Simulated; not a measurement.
**Two runs on Ni₃Si**

System: Ni₃Si (P1, 8 atoms in the cell).
Method of run A: DFT PBE, scalar-relativistic, plane waves, PAW, no spin polarisation.

The structure derives from an entry of the Crystallography Open Database. Text and figures count atoms from 1; the logs count them from 0 in places.

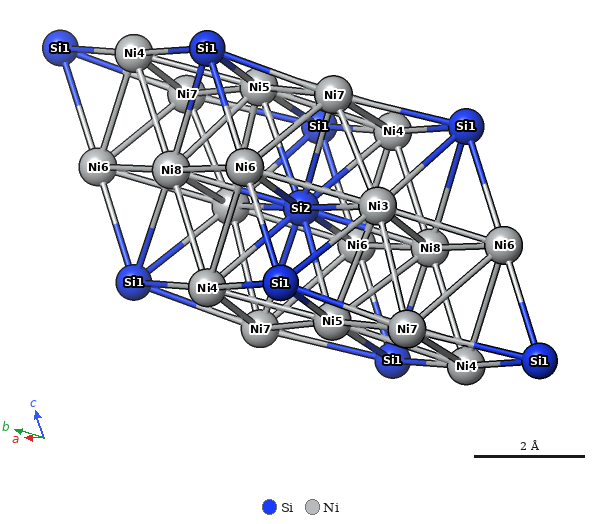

**Figure 1.** The input geometry (ball-and-stick view of the cell of the calculation, set on other vectors, seen at an oblique angle; atoms are numbered from 1 in the order of the input). Near neighbours in the crystal (not all of them lie inside the picture): Si has 12 Ni at 2.36 to 2.60 Å; Ni has 8 Ni at 2.35 to 2.61 Å and 4 Si at 2.36 to 2.60 Å.

### Input file, run A
```yaml
crystal:
  lattice:
    - [-3.5062596404, 0.0, -3.5062596404]
    - [0.0, -3.5062596404, -3.5062596404]
    - [-3.5062596404, -3.5062596404, 0.0]
  atoms:
    - { symbol: Si, position: [-0.0008879386, -0.0064341428, 0.0126273084] }
    - { symbol: Si, position: [0.486513302, 0.4977959649, 0.5019980833] }
    - { symbol: Ni, position: [0.4841835131, 0.0118451146, 0.5113097556] }
    - { symbol: Ni, position: [-0.0117832901, 0.4947059713, -0.0057269345] }
    - { symbol: Ni, position: [0.5287415189, -0.0100951972, 0.0043465206] }
    - { symbol: Ni, position: [0.0026834956, 0.5055348139, 0.5043878737] }
    - { symbol: Ni, position: [0.5181139774, 0.5050441563, -0.0246006617] }
    - { symbol: Ni, position: [0.9924354218, 1.0016033189, 0.4956580546] }
basis:
  ecutwfc: 420
kpoints:
  mp_grid: { grid: [8, 8, 8] }
hamiltonian:
  xc: pbe
scf:
  occupations: { method: gaussian, width: 0.15 }
output:
  forces: true
  stress: true
  eigenvalues: true
  write_density: true
  write_potential: true
  elf: true
  volumetric_format: npy
```

Command:
```bash
dft run input.yaml --threads 2 --pin off --max-ram 5120MiB --backend cpu --events-out ev --progress --plain --runs-dir out
```

Hardware: 2 threads of Arm Neoverse V2, 24 GiB of memory available, shared host.

### Output, shortened to warnings, some set-up lines, iterations and results (run A)
```
Basis set: ecut = 420 eV, 1687 PW (Γ), exchange–correlation on 72×72×72 points (8 copies of the dense FFT grid, shifted against one another)
Symmetry: 1 space group operations
k-points: 260 of 512 (time reversal used)
Initial density: superposition of atomic densities (neutral atoms: chi_scale 0, normalization atom), corrected by the library's trained network
[...]
SCF iter   1: F=—  HF=-36313.344078 eV  |F-HF|=—  |Δ(HF+E_count)|=         —  Δρ=3.31e-3  dr2=8.81e-3  ethr=1.77e-3  ⟨swp⟩=5.1  Hψ=61725  notcnv=0  defer=50
SCF iter   2: F=—  HF=-36313.343438 eV  |F-HF|=—  |Δ(HF+E_count)|=   6.40e-4  Δρ=1.91e-3  dr2=3.29e-3  ethr=7.59e-6  ⟨swp⟩=2.0  Hψ=31806  notcnv=0  defer=51
SCF iter   3: F=—  HF=-36313.342954 eV  |F-HF|=—  |Δ(HF+E_count)|=   4.84e-4  Δρ=8.96e-4  dr2=6.45e-4  ethr=2.83e-6  ⟨swp⟩=2.1  Hψ=25235  notcnv=0  defer=51
SCF iter   4: F=—  HF=-36313.342845 eV  |F-HF|=—  |Δ(HF+E_count)|=   1.10e-4  Δρ=3.11e-4  dr2=1.05e-4  ethr=5.56e-7  ⟨swp⟩=2.3  Hψ=25043  notcnv=0  defer=51
SCF iter   5: F=—  HF=-36313.342824 eV  |F-HF|=—  |Δ(HF+E_count)|=   2.04e-5  Δρ=1.13e-4  dr2=1.10e-5  ethr=9.02e-8  ⟨swp⟩=2.0  Hψ=22091  notcnv=0  defer=51
SCF iter   6: F=—  HF=-36313.342798 eV  |F-HF|=—  |Δ(HF+E_count)|=   2.62e-5  Δρ=1.88e-5  dr2=2.69e-7  ethr=9.48e-9  ⟨swp⟩=2.0  Hψ=23464  notcnv=0  defer=51
SCF iter   7: F=-36313.342798 eV  HF=-36313.342798 eV  |F-HF|=8.14e-8  |Δ(HF+E_count)|=   2.91e-8  Δρ=1.24e-5  dr2=9.21e-8  ethr=8.62e-11  ⟨swp⟩=13.2  Hψ=139489  notcnv=0
SCF 1 converged in 7 iterations: F = -36313.342798 eV  dr2 = 9.21e-8
SCF converged after 7 iterations
Free energy (F): -36313.342798 eV
Harris-Foulkes:  -36313.342798 eV  (|F-HF|=8.14e-8)
Internal energy: -36313.296824 eV  (E = F + TS)
E sigma→0 (E₀):  -36313.319811 eV
Entropy (-TS):   -0.045974 eV (-5.747 meV/atom)
Fermi energy:    17.522763 eV
--- Per-component energies (eV) ---
  E_band       = -1690.911089
  E_kinetic    = 1792.972589
  E_local      = -23315.306615  (includes V_loc(G=0)·N_el)
  E_nonlocal   = 3864.327479
  E_hartree    = 9945.984620
  E_xc         = -626.653557
  E_vxc        = -759.898655  (∫ρ·V_xc dr)
  E_paw        = -10808.053554  (= ΣΔE_a)
  E_vpaw       = -3165.028422  (= ΣTr[D̂ρ^β])
  E_aug_tail   = 0.002948  (compensation charges beyond the density's cutoff)
  E_ewald      = -17166.570734
  E_smearing   = -0.045974  (= −TS)
  E_closure    = -0.000000  (closes the sum)
  Σ components = -36313.342798   (vs F -36313.342798, Δ=0.00e0)
--- Forces (eV/Å), atoms counted from 1 ---
  atom   1  Si    -0.05828653     0.28722395    -0.10560009
  atom   2  Si    -0.21066378    -0.07303451    -0.38589158
  atom   3  Ni     0.03663193     0.29716837    -0.05048628
  atom   4  Ni    -1.53785261    -0.12548453    -0.69190031
  atom   5  Ni     0.71243016    -0.60448752     0.57016195
  atom   6  Ni     1.00109169     1.04464820     0.03931913
  atom   7  Ni     0.35120374    -0.67003738     1.29311552
  atom   8  Ni    -0.29455346    -0.15598675    -0.66873541
  max |Σ_I F_I| component: 1.71e-5 eV/Å
--- Stress (GPa, compression-positive) ---
        2.004168      -0.116233       0.444015
       -0.116233       1.973824       0.046419
        0.444013       0.046418       1.898945
  P = ⅓ Tr σ = 1.9590 GPa (19.590 kbar)
```

The input of run B differs as follows (lines with − go, lines with + come):
```diff
+  symmetry: { detect: false }
-  mp_grid: { grid: [8, 8, 8] }
+  mp_grid: { grid: [3, 3, 3] }
-  write_density: true
-  write_potential: true
-  elf: true
-  volumetric_format: npy
```

What does this change do to the results?

The free energy of run B is 11.7 meV per atom higher, which measures how much it depends on this numerical setting. The pressure goes from 1.96 to 2.36 GPa. The largest force goes from 1.691 to 1.732 eV/Å. The number of SCF iterations is the same. The irreducible k-points go from 260 to 14. On the same kind of shared host run B took about 0.039 times as long.

### Output, shortened to warnings, some set-up lines, iterations and results (run B)
```
Basis set: ecut = 420 eV, 1687 PW (Γ), exchange–correlation on 72×72×72 points (8 copies of the dense FFT grid, shifted against one another)
Symmetry: 1 space group operations
k-points: 14 of 27 (time reversal used)
Initial density: superposition of atomic densities (neutral atoms: chi_scale 0, normalization atom), corrected by the library's trained network
[...]
SCF iter   1: F=—  HF=-36313.252515 eV  |F-HF|=—  |Δ(HF+E_count)|=         —  Δρ=7.19e-3  dr2=2.25e-2  ethr=1.77e-3  ⟨swp⟩=5.4  Hψ=3396  notcnv=0  defer=1
SCF iter   2: F=—  HF=-36313.249611 eV  |F-HF|=—  |Δ(HF+E_count)|=   2.90e-3  Δρ=3.03e-3  dr2=3.98e-3  ethr=1.94e-5  ⟨swp⟩=2.3  Hψ=1773  notcnv=0  defer=1
SCF iter   3: F=—  HF=-36313.249188 eV  |F-HF|=—  |Δ(HF+E_count)|=   4.23e-4  Δρ=7.40e-4  dr2=3.22e-4  ethr=3.43e-6  ⟨swp⟩=1.1  Hψ=956  notcnv=0  defer=1
SCF iter   4: F=—  HF=-36313.249188 eV  |F-HF|=—  |Δ(HF+E_count)|=   4.75e-7  Δρ=2.91e-4  dr2=5.00e-5  ethr=2.78e-7  ⟨swp⟩=2.0  Hψ=1295  notcnv=0  defer=1
SCF iter   5: F=—  HF=-36313.249183 eV  |F-HF|=—  |Δ(HF+E_count)|=   5.11e-6  Δρ=8.00e-5  dr2=4.70e-6  ethr=4.31e-8  ⟨swp⟩=2.4  Hψ=1305  notcnv=0  defer=1
SCF iter   6: F=—  HF=-36313.249182 eV  |F-HF|=—  |Δ(HF+E_count)|=   7.61e-7  Δρ=3.11e-5  dr2=7.27e-7  ethr=4.05e-9  ⟨swp⟩=2.4  Hψ=1328  notcnv=0  defer=1
SCF iter   7: F=-36313.249182 eV  HF=-36313.249182 eV  |F-HF|=6.84e-8  |Δ(HF+E_count)|=   1.67e-7  Δρ=1.21e-5  dr2=7.44e-8  ethr=8.62e-11  ⟨swp⟩=8.0  Hψ=4839  notcnv=0
SCF 1 converged in 7 iterations: F = -36313.249182 eV  dr2 = 7.44e-8
SCF converged after 7 iterations
Free energy (F): -36313.249182 eV
Harris-Foulkes:  -36313.249182 eV  (|F-HF|=6.84e-8)
Internal energy: -36313.203967 eV  (E = F + TS)
E sigma→0 (E₀):  -36313.226574 eV
Entropy (-TS):   -0.045215 eV (-5.652 meV/atom)
Fermi energy:    17.518919 eV
--- Per-component energies (eV) ---
  E_band       = -1696.004624
  E_kinetic    = 1791.872816
  E_local      = -23306.978857  (includes V_loc(G=0)·N_el)
  E_nonlocal   = 3862.121953
  E_hartree    = 9938.977075
  E_xc         = -626.864511
  E_vxc        = -760.158879  (∫ρ·V_xc dr)
  E_paw        = -10805.764658  (= ΣΔE_a)
  E_vpaw       = -3160.818825  (= ΣTr[D̂ρ^β])
  E_aug_tail   = 0.002949  (compensation charges beyond the density's cutoff)
  E_ewald      = -17166.570734
  E_smearing   = -0.045215  (= −TS)
  E_closure    = -0.000000  (closes the sum)
  Σ components = -36313.249182   (vs F -36313.249182, Δ=0.00e0)
--- Forces (eV/Å), atoms counted from 1 ---
  atom   1  Si    -0.07658443     0.29219465    -0.10065781
  atom   2  Si    -0.21263331    -0.07497420    -0.38701367
  atom   3  Ni     0.05073869     0.34889459    -0.05733364
  atom   4  Ni    -1.56720477    -0.15779494    -0.72080592
  atom   5  Ni     0.77103486    -0.62160664     0.58935356
  atom   6  Ni     1.00595116     1.07237222     0.06160852
  atom   7  Ni     0.34100852    -0.69064622     1.29255087
  atom   8  Ni    -0.31227393    -0.16843402    -0.67768837
  max |Σ_I F_I| component: 3.68e-5 eV/Å
--- Stress (GPa, compression-positive) ---
        2.433359      -0.104140       0.443857
       -0.104141       2.366010       0.019099
        0.443852       0.019098       2.290108
  P = ⅓ Tr σ = 2.3632 GPa (23.632 kbar)
```

### The two runs side by side

| quantity | run A | run B |
| --- | --- | --- |
| outcome | converged | converged |
| free energy per atom (eV) | −4539.1678 | −4539.1561 |
| energy per atom, smearing taken to zero (eV) | −4539.1650 | −4539.1533 |
| gap on the mesh (eV) | 0.00 | 0.00 |
| pressure (GPa) | 1.96 | 2.36 |
| largest force (eV/Å) | 1.691 | 1.732 |
| SCF iterations | 7 | 7 |
| irreducible k-points | 260 | 14 |
| plane waves at Γ | 1687 | 1687 |
| wall time (shared host) | 1.7 min | 4 s |

For both runs: The run has no spin polarisation, so a magnetic state may lie lower. For run B: These settings are looser than, or depart from, a standard set-up, so the numbers are not reference values for this system.
